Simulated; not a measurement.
Input

```
crystal:
  lattice:
    - [4.5152900557, 0.0, 0.0]
    - [-2.2576450279, 4.8087554628, 0.0]
    - [0.0, 0.0, 24.8622627825]
  atoms:
    - { symbol: Ti, position: [0.5255217856, 0.0510435711, 0.3016620034] }
    - { symbol: Ti, position: [0.8306261427, 0.6612522854, 0.3169187724] }
    - { symbol: Ti, position: [0.1357304998, 0.2714609996, 0.3321755413] }
    - { symbol: Ti, position: [0.3561479283, 0.7122958565, 0.3932026172] }
    - { symbol: Ti, position: [0.6612522854, 0.3225045707, 0.4084593862] }
    - { symbol: Ti, position: [0.9663566425, 0.932713285, 0.4237161552] }
    - { symbol: Ti, position: [0.1867740709, 0.3735481419, 0.484743231] }
    - { symbol: Ti, position: [0.4918784281, 0.9837568561, 0.5] }
    - { symbol: Ti, position: [0.7969827852, 0.5939655703, 0.515256769] }
    - { symbol: Ti, position: [0.0174002136, 0.0348004273, 0.5762838448] }
    - { symbol: Ti, position: [0.3225045707, 0.6450091415, 0.5915406138] }
    - { symbol: Ti, position: [0.6276089279, 0.2552178557, 0.6067973828] }
    - { symbol: Ti, position: [0.8480263563, 0.6960527126, 0.6678244587] }
    - { symbol: Ti, position: [0.1531307134, 0.3062614269, 0.6830812276] }
    - { symbol: Ti, position: [0.4582350705, 0.9164701411, 0.6983379966] }
basis:
  ecutwfc: 420
kpoints:
  mp_grid: { grid: [9, 7, 1] }
hamiltonian:
  xc: pbesol
scf:
  occupations: { method: gaussian, width: 0.1 }
output:
  forces: true
  eigenvalues: true
  write_density: true
  write_potential: true
  elf: true
  volumetric_format: npy
relax:
  adjacent_minimum: "off"
  f_tol: 0.02
  max_steps: 60
efield:
  axis: 3
  dipole_correction: true
  ramp_width: 0.04
```

Run with:

```sh
dft run input.yaml --threads 2 --pin off --max-ram 5120MiB --backend cpu --events-out ev --progress --plain --runs-dir out
```

The fields are those of the run's last geometry, not of the input's.

Computed without spin polarisation.

The calculation used an electronic-structure code, DFT PBEsol, scalar-relativistic, plane waves, PAW.

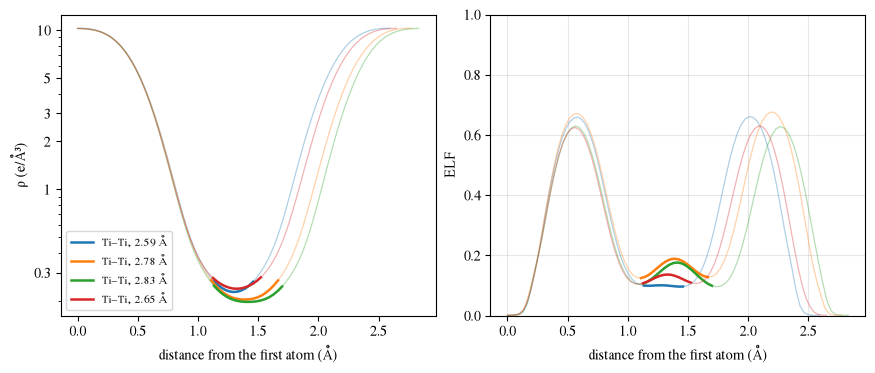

Ti (slab). Valence pseudo-density and electron localisation function along straight lines between neighbouring atoms. Thin, pale parts lie inside the atomic spheres.

Core electrons are frozen (PAW), and the valence fields are smoothed inside the atomic spheres.

> What can be read from the curves?

Ti–Ti (2.59 Å): the density is about 0.23 e/Å³ at the midpoint; the ELF is about 0.10 at the midpoint: no shared electron pair shows on this line.
Ti–Ti (2.78 Å): ρ is about 0.2 e/Å³ halfway; the ELF is about 0.20 at the midpoint: no shared electron pair shows on this line.
Ti–Ti (2.83 Å): ρ is about 0.2 e/Å³ halfway; the ELF is about 0.20 at the midpoint (no shared electron pair shows on this line).
Ti–Ti (2.65 Å): the density is about 0.24 e/Å³ at the midpoint; the ELF is about 0.15 at the midpoint (no localised pair shows between them).

Timing: the PBEsol relaxation behind this (15 atoms in its input) needed 29 min (wall time) on 2 threads of Intel Xeon at 2.5 GHz (Skylake/Cascade Lake), with a peak memory of 1.9 GiB. The host was shared, so the time is rough. The program was a development build.
